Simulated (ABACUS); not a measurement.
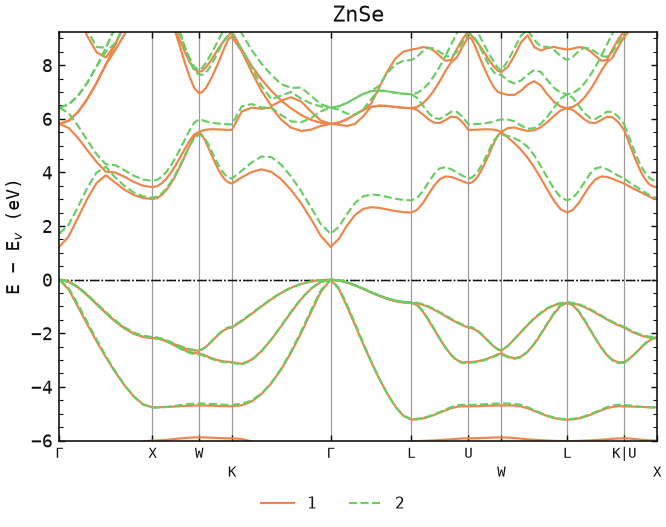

Band structures of zincblende ZnSe, space group F-43m, 2 atoms in the primitive cell (cubic a = 5.668 Å), by two methods on the same cell. Each is counted from its own valence-band top.

Which curve is which? The methods: BP86, M06-L.

Answer. 1 is BP86; 2 is M06-L. BP86 gives a gap of 1.23 eV along the path and M06-L gives a gap of 1.71 eV along the path.

Settings. BP86: PseudoDojo NC SR 0.5 PBE stringent, no spin polarisation, no spin-orbit coupling, 1429 eV cutoff, Fermi-Dirac smearing of 0.05 eV (ABACUS 3.10.1). M06-L: SG15 ONCV 1.2 PBE, no spin polarisation, no spin-orbit coupling, 1374 eV cutoff, Fermi-Dirac smearing of 0.05 eV (ABACUS 3.10.1).

The density is read from an earlier self-consistent run, whose mesh may be coarse. The potentials were made for another functional. Spin-orbit coupling is left out, which matters for Se. LDA, GGA and most meta-GGA functionals understate gaps.

Time and hardware: of two timed runs behind this (inputs of 2 atoms), the shorter took 22 s of wall time and the longer 68 s, on 4 MPI ranks of AMD EPYC 7R43 (Zen 3) or Intel Xeon Platinum 8375C (Ice Lake). Launch command: `OMP_NUM_THREADS=1 mpirun -np 4 abacus > log`. The hosts were shared with other jobs.
